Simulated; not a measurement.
# GeO₂: what the fields show

Input

```
crystal:
  lattice:
    - [4.4528355798, 0.0, 0.0]
    - [0.0, 4.4528355798, 0.0]
    - [0.0, 0.0, 2.8976358949]
  atoms:
    - { symbol: Ge, position: [0.5, 0.5, 0.5] }
    - { symbol: Ge, position: [0.0, 0.0, 0.0] }
    - { symbol: O, position: [0.807, 0.193, 0.5] }
    - { symbol: O, position: [0.693, 0.693, 0.0] }
    - { symbol: O, position: [0.193, 0.807, 0.5] }
    - { symbol: O, position: [0.307, 0.307, 0.0] }
hamiltonian:
  xc: revpbe
  pseudopotentials: { kind: paw }
  dispersion: d3bj
kpoints:
  mp_grid: { grid: [6, 6, 9] }
scf:
  occupations: { method: fermi_dirac, width: 0.05 }
output:
  forces: true
  stress: true
  eigenvalues: true
  write_density: true
  write_potential: true
  elf: true
  volumetric_format: npy
```

Command:

```sh
dft run input.yaml --threads 2 --pin off --max-ram 5120MiB --backend cpu --events-out ev --progress --plain --runs-dir out
```

Below, planes, directions and counts refer to the conventional cell (a = 4.45 Å, b = 4.45 Å, c = 2.90 Å, α = 90.00°, β = 90.00°, γ = 90.00°).

Space group P4₂/mnm.

All numbers below come from an electronic-structure code Kohn-Sham DFT of a periodic cell, revPBE with D3(BJ), built-in PAW.

Core electrons are frozen (PAW), and the valence fields are smoothed inside the atomic spheres.

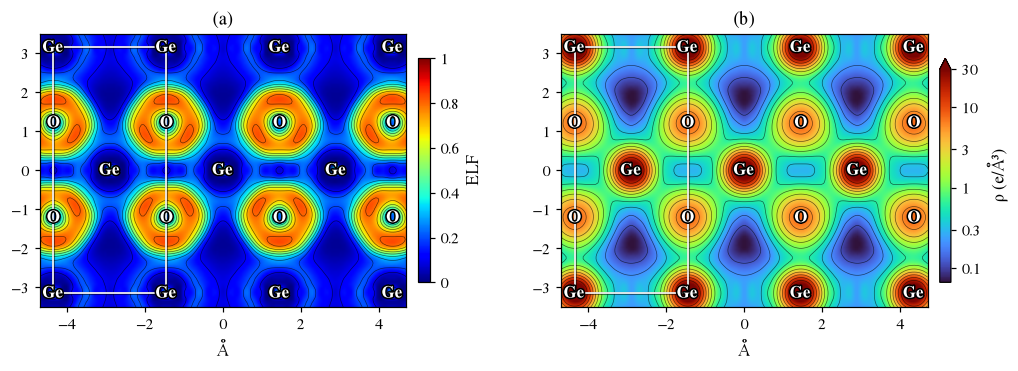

Figure 1. (a) ELF; (b) valence electron density on the (110) plane of the conventional cell.

Describe what can be read from this map.

Answer. The section cuts through Ge and O sites.
Ge–O (1.89 Å): the density is about 0.8 e/Å³ at the midpoint; the ELF peaks at about 0.80 in the valence shell of O, 0.6 Å from its nucleus, and is about 0.45 at the midpoint.
Ge–O (1.93 Å): ρ is about 0.71 e/Å³ halfway; the ELF peaks at about 0.85 in the valence shell of O, 0.6 Å from its nucleus, and is about 0.45 at the midpoint.
Between the atoms the lowest density in this plane is 0.07 e/Å³.

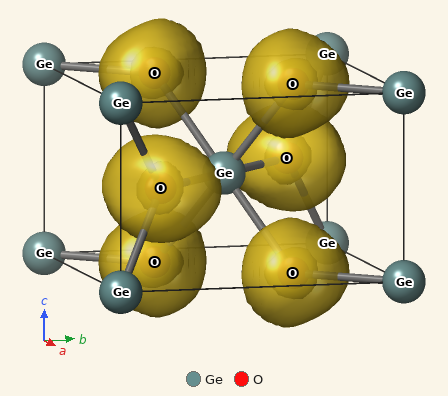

Figure 2. Isosurface of the ELF at 0.7 (yellow), seen slightly off an axis. Core shells and regions of very low density are left out. Sticks mark near contacts.

Where are the electrons localised?

Answer. The ELF exceeds this value in four regions wrapped around O (the valence shell of each), counted in one cell of 6 atoms. Regions shared between cells count once.

Does the calculation give a band gap?

Answer. It is gapped, with a Kohn–Sham gap of 1.5 eV on the k-point mesh, an upper bound to the gap of this method.

Run time: the revPBE+D3(BJ) single point behind this (6 atoms in its input) needed 2.2 s of wall time on 2 threads of Intel Xeon 6975P-C (Granite Rapids), with a peak memory of 0.43 GiB. The host was shared, and the program was a development build.
